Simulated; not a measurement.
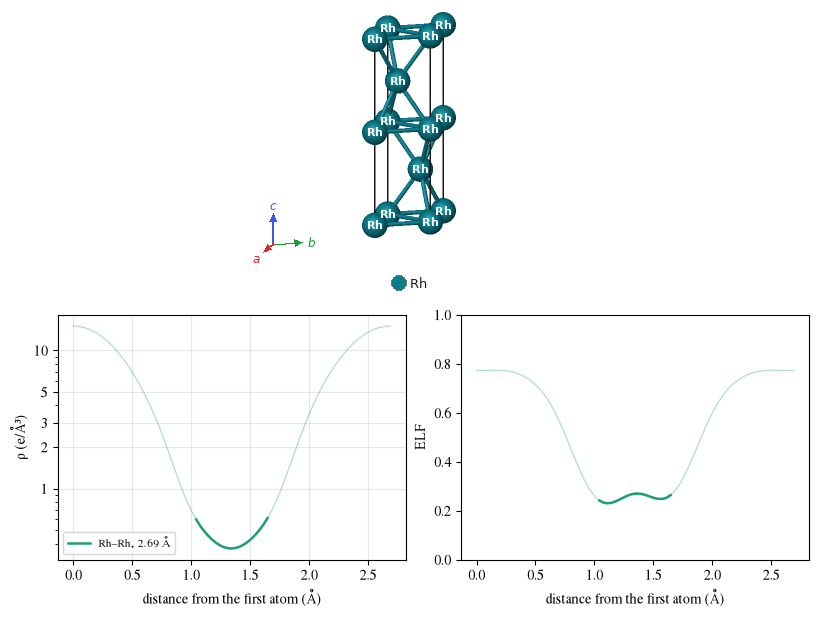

The picture shows: Rh. Valence charge density (pseudo) and ELF along straight lines between neighbouring atoms. Thin, pale parts lie inside the atomic spheres. The structure is drawn too.

Space group P6₃/mmc; a cell that goes back to a database of computed crystals (as listed there, or changed since), not necessarily the ambient phase; computed without spin polarisation.

All numbers below come from DFT r2SCAN, scalar-relativistic, plane waves, PAW.

Core electrons are frozen (PAW), and the valence fields are smoothed inside the atomic spheres.

> What can be read from the curves?

Rh–Rh (2.69 Å): ρ at the midpoint is about 0.37 e/Å³; the ELF is about 0.25 at the midpoint (no localised pair shows between them).

Run time: the r2SCAN single point behind this (4 atoms in its input) took 59 s (wall time) on one thread of Intel Xeon at 2.7 GHz, with a peak memory of 0.8 GiB. The host was shared, so the time is rough. The program was a development build.
